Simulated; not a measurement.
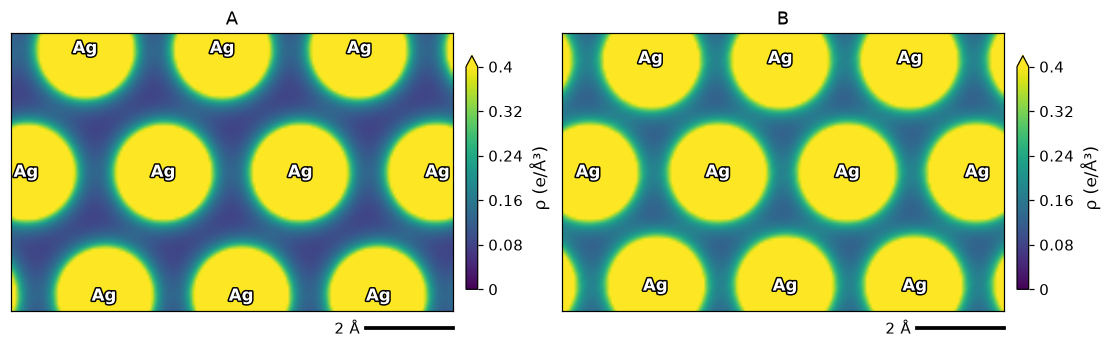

Ag. The valence pseudo-density of two cells that differ in size and shape, on the (001) plane of each (indices in the axes of the calculation cell), at one length scale and on one colour scale; one has 19.2 and the other 23.6 Å³ an atom.

Space group I4/mmm; computed without spin polarisation.

All numbers below come from DFT PBE, scalar-relativistic, plane waves, PAW.

Core electrons are frozen (PAW), and the valence fields are smoothed inside the atomic spheres.

The larger cell:

```
Ag
1.0
     0.00000    2.38464    2.07360
     2.38464    0.00000    2.07360
     2.38464    2.38464    0.00000
Ag
1
Direct
  0.00000 0.00000 0.00000
```

The smaller cell: a = 2.988 Å, b = 2.988 Å, c = 3.042 Å, α = 59.40°, β = 59.40°, γ = 61.21°.

**Which panel shows the smaller cell, and what does the compression change?**

Panel B is the smaller cell, by 19 % in volume. From the larger cell to the smaller, Ag–Ag goes from 3.16 to 2.99 Å, and the density at its midpoint from 0.13 to 0.18 e/Å³; the pressure goes from −11 to −5 GPa.

Cost: two timed runs behind this (PBE single point) took 16 s of wall time each, on one thread of Arm Neoverse V2. Launch command: `dft run input.yaml --threads 1 --pin off --max-ram 2560MiB --backend cpu --events-out ev --progress --plain --runs-dir out`. The hosts were shared, and the program was a development build.
